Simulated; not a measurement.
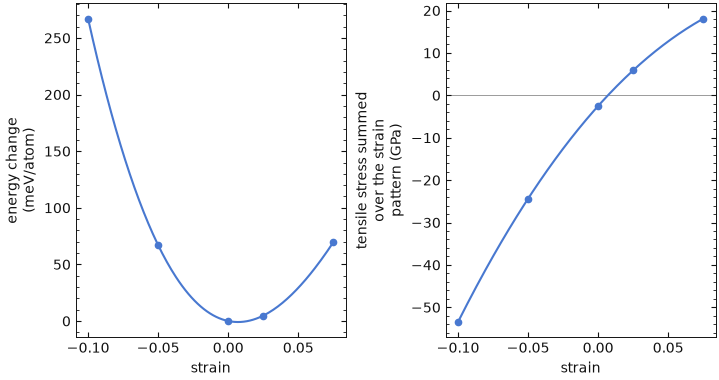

Method: homogeneous strain of a crystal along one Voigt pattern with engineering shear, fractional coordinates fixed, by plane-wave density functional theory with PAW datasets, free energies less that of the undisturbed cell; scalar-relativistic. Level: PBE, no spin polarisation.

wave cutoff 420 eV; k mesh 18×18×12; occupations Gaussian; smearing width 0.15 eV; k shift (0, 0, 0) (mesh steps); start as given; strain pattern (0, 0, 1, 0, 0, 0) (xx yy zz yz xz xy with engineering shear).

Starting cell:
```xyz
2
Lattice="1.6097 -2.3294 0.0000 1.6097 2.3294 0.0000 0.0000 0.0000 4.4600" Properties=species:S:1:pos:R:3 pbc="T T T"
Ta    1.6097    0.0000    2.2300
Mo    0.0000    0.0000    0.0000
```

**Figure.** Energy change and tensile stress summed over the strain pattern against strain for TaMo, space group Cmmm (No. 65).

The energy rises on both sides of the starting structure, which is therefore the lowest of these points. The energy change is 267 meV/atom at strain −0.100 and 70 meV/atom at 0.075; the lowest computed point is at strain 0.000 (0 meV/atom), and no other minimum shows among the points. The tensile stress summed over the strain pattern rises from −53.5 GPa at strain −0.100 to 18.1 GPa at 0.075, and changes sign near 0.007.

Caveats: reference crystal is not relaxed.

Timing: 5 of the runs behind this (PBE single point; inputs of 2 atoms) took 27 to 43 s of wall time each (median 30 s), on one thread (processor not recorded). The program was a development build.
